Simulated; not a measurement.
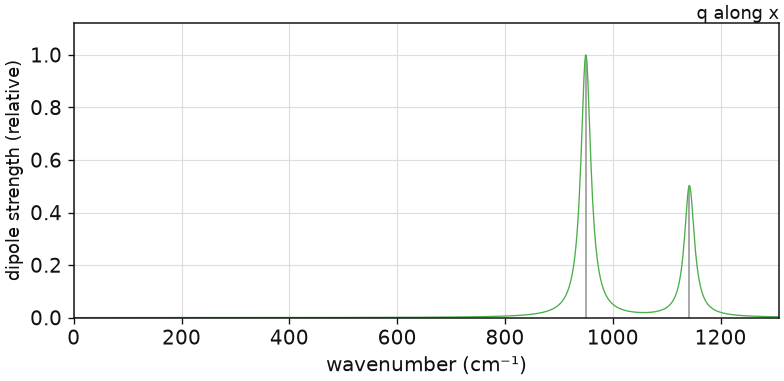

**Figure.** Polar optical modes, transverse and longitudinal, approaching the zone centre along x for CsH, space group Pm-3m (No. 221). Lines are broadened by Lorentzians of 22 cm⁻¹ full width; the spectrum is scaled to its strongest line.

The transverse (TO, twofold) lines lie at 950.0 and the longitudinal (LO) ones at 1142.1 cm⁻¹, the same along x, y and z by the cubic symmetry.

Calculation: optical phonons of an insulator on the approach to the zone centre along x, y and z with the field of polar modes, imaginary frequencies are negative; plane waves with PAW datasets. Level: PBEsol, no spin polarisation.

```json
{"setting": "wave cutoff", "value": "420 eV"}
{"setting": "k mesh", "value": "8×8×8"}
{"setting": "occupations", "value": "fixed"}
{"setting": "pressure", "value": "42 GPa"}
```

The given structure:
```xyz
2
Lattice="3.0258 0.0000 0.0000 0.0000 3.0258 0.0000 0.0000 0.0000 3.0258" Properties=species:S:1:pos:R:3 pbc="T T T"
Cs    0.0000    0.0000    0.0000
H     1.5129    1.5129    1.5129
```

Keep in mind: a crossing between the sampled k points may be missed; coarse k mesh; response not fully shown to be converged on the k mesh; gap may have closed between mesh points.

Timing: the PBEsol phonon run behind this took 16 s (wall time) on one thread (processor not recorded). The program was a development build.
